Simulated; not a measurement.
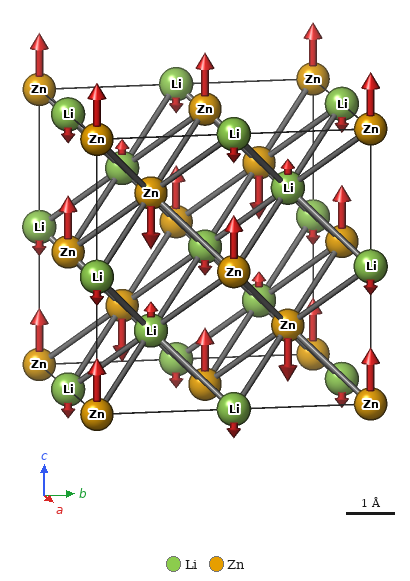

One vibrational mode of a crystal of LiZn at the zone centre. The red arrows are the displacements of the atoms (eigenvector over the root of the mass), of arbitrary overall length and sign. The picture is a ball-and-stick view of the conventional cell (4 times the calculation's cell), seen slightly off an axis. Lengths and directions refer to the drawn axes.

Level of theory: DFT LDA, scalar-relativistic, plane waves, PAW.

Input
```yaml
crystal:
  lattice:
    - [0.0, 2.9708819407, 2.9708819407]
    - [2.9708819407, 0.0, 2.9708819407]
    - [2.9708819407, 2.9708819407, 0.0]
  atoms:
    - { symbol: Li, position: [0.5, 0.5, 0.5] }
    - { symbol: Li, position: [0.75, 0.75, 0.75] }
    - { symbol: Zn, position: [0.0, 0.0, 0.0] }
    - { symbol: Zn, position: [0.25, 0.25, 0.25] }
basis:
  ecutwfc: 420
kpoints:
  mp_grid: { grid: [12, 12, 12] }
hamiltonian:
  xc: lda
scf:
  occupations: { method: fermi_dirac, width: 0.15 }
output:
  eigenvalues: true
phonons:
  method: dfpt
  eigenvectors: true
```

Run as
```bash
dft run input.yaml --threads 1 --pin off --max-ram 3072MiB --backend cpu --events-out ev --progress --plain --runs-dir out
```

The frequencies depend somewhat on the k-mesh and the smearing.

Q: Describe the mode and give its frequency.

A: This is the T₂g mode (triply degenerate; one member of the set is drawn) at 157 cm⁻¹, the lowest optical level, Raman-active by symmetry. All motion is along c; atoms of one kind move against one another, with no net shift of any sublattice; the kinetic energy is shared as Zn 99 %, Li 1 %.

Run time: a run of the LDA phonon calculation behind this needed 41 s of wall time on one thread of Arm Neoverse V2, with a peak memory of 0.82 GiB. The host was shared with other jobs. The program was a development build.
